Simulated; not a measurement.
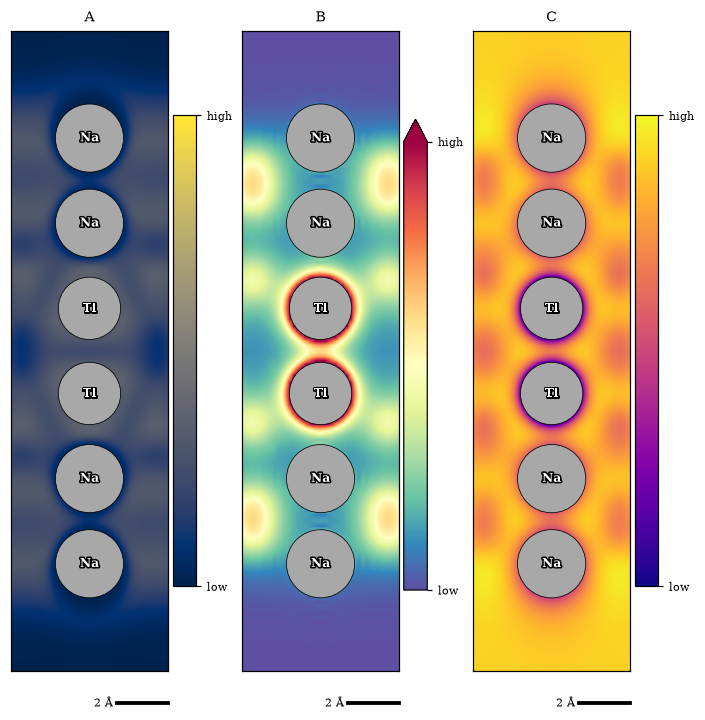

NaTl (slab): 3 fields on the (010) plane of the calculation cell, a cut from vacuum to vacuum, with unlabelled colour scales. Grey discs cover the atomic cores.

Changed on purpose from its base cell (repeats removed: -1).

These are results of an electronic-structure code, DFT PBE, scalar-relativistic, plane waves, PAW, not measurements.

> The panels show electron localisation function, electrostatic potential energy of an electron and valence pseudo-density in some order. Assign them.

Panel A: electron localisation function. Panel B: valence pseudo-density. Panel C: electrostatic potential energy of an electron (low next to the atoms, rising into the space between them). From the grid: Na–Tl (3.32 Å): the density is about 0.09 e/Å³ at the midpoint; the ELF is about 0.30 at the midpoint. Tl–Tl (3.32 Å): ρ at the midpoint is about 0.15 e/Å³; the ELF is about 0.25 at the midpoint: no shared electron pair shows on this line.

Cost: the PBE single point behind this (16 atoms in its input) took 12 s of wall time on 4 threads of AMD EPYC 9R45 (Zen 5), with a peak memory of 2.2 GiB. The host was shared, and the program was a development build.
